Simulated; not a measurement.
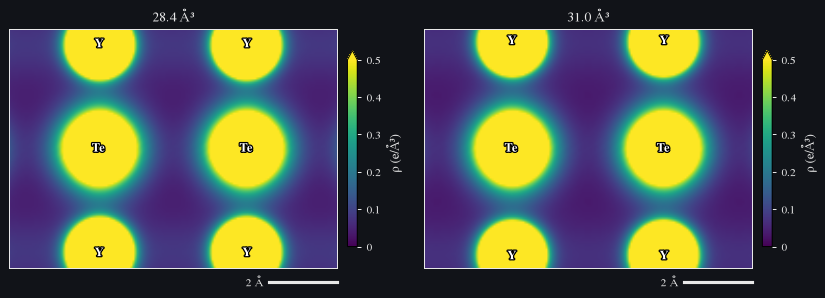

YTe. The valence pseudo-density of cells scaled evenly to different volumes (given per atom above each panel), on the (011̄) plane of each (indices in the axes of the cell below), at one length scale and on one colour scale.

A structure from a database of computed crystals, not necessarily the ambient phase; computed without spin polarisation.

These are results of DFT, PBEsol, PAW with the program's default frozen-core files, scalar-relativistic, not measurements.

Core electrons are frozen (PAW), and the valence fields are smoothed inside the atomic spheres.

The largest cell:

```
Y Te
1.0
     0.00000    3.14075    3.14075
     3.14075    0.00000    3.14075
     3.14075    3.14075    0.00000
Y Te
1 1
Direct
  0.00000 0.00000 0.00000
  0.50000 0.50000 0.50000
```

| volume (Å³/atom) | Y–Te contact in the plane (Å) | ρ at its midpoint (e/Å³) | pressure (GPa) | 
| --- | --- | --- | --- |
| 28.35 | 3.049 | 0.227 | −0.6 | 
| 30.10 | 3.111 | ? | ? | 
| 30.98 | 3.141 | 0.199 | −5.4 | 

What values belong in the row with question marks?

Answer. Over the known rows ln ρ falls by 1.43 per Å of Y–Te distance (the line through the two), which gives 0.208 e/Å³ at 3.111 Å; the calculation gives 0.208 e/Å³. For the pressure, a straight line in volume between the neighbouring rows gives −3.8 GPa; the calculation gives −4.1, lower because pressure rises ever faster on compression.

Time and hardware: 3 timed runs behind this (inputs of 2 atoms) took 3.1 to 3.7 s of wall time each, on one thread of Intel Xeon 6975P-C (Granite Rapids). Launch command: `dft run input.yaml --threads 1 --pin off --max-ram 2048MiB --backend cpu --events-out ev --progress --plain --runs-dir out`. The hosts were shared with other jobs. The program was a development build.
